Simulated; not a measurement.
```
Zn Se
1.0
     3.95500    0.00000    0.00000
     0.00000    3.95500    0.00000
     0.00000    0.00000    4.83519
Zn Se
2 2
Direct
  0.00000 0.00000 0.00000
  0.50000 0.50000 0.00000
  0.00000 0.50000 0.30123
  0.50000 0.00000 0.69877
```

Space group P4/nmm; a cell that goes back to a database of computed crystals (as listed there, or changed since), not necessarily the ambient phase; PAW files of the earlier set (soft_1).

All numbers below come from DFT LDA+D3(BJ), scalar-relativistic, plane waves, PAW.

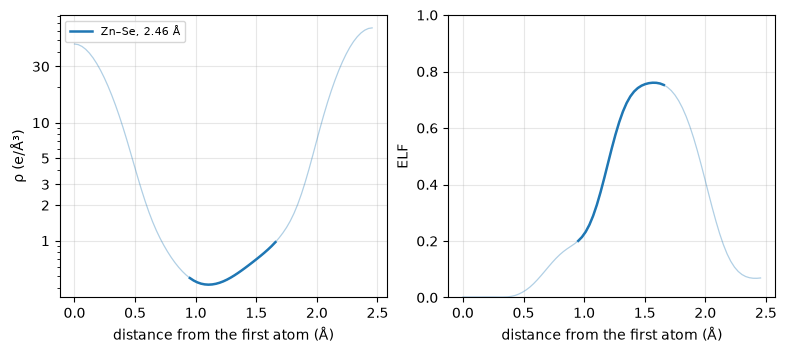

ZnSe. Valence charge density (pseudo) and ELF along straight lines between neighbouring atoms. Thin, pale parts lie inside the atomic spheres.

In a PAW calculation such maps are meaningful between the atoms, not at the nuclei.

Question: What can be read from the curves?

Answer: Zn–Se (2.46 Å): the density is about 0.45 e/Å³ at the midpoint; the ELF is about 0.55 at the midpoint.

Timing: a run of the LDA+D3(BJ) cell relaxation behind this (4 atoms in its input) took 11 s (wall time) on 4 threads of Intel Xeon 6975P-C (Granite Rapids), with a peak memory of 0.57 GiB. The host was shared, so the time is rough. The program was a development build.
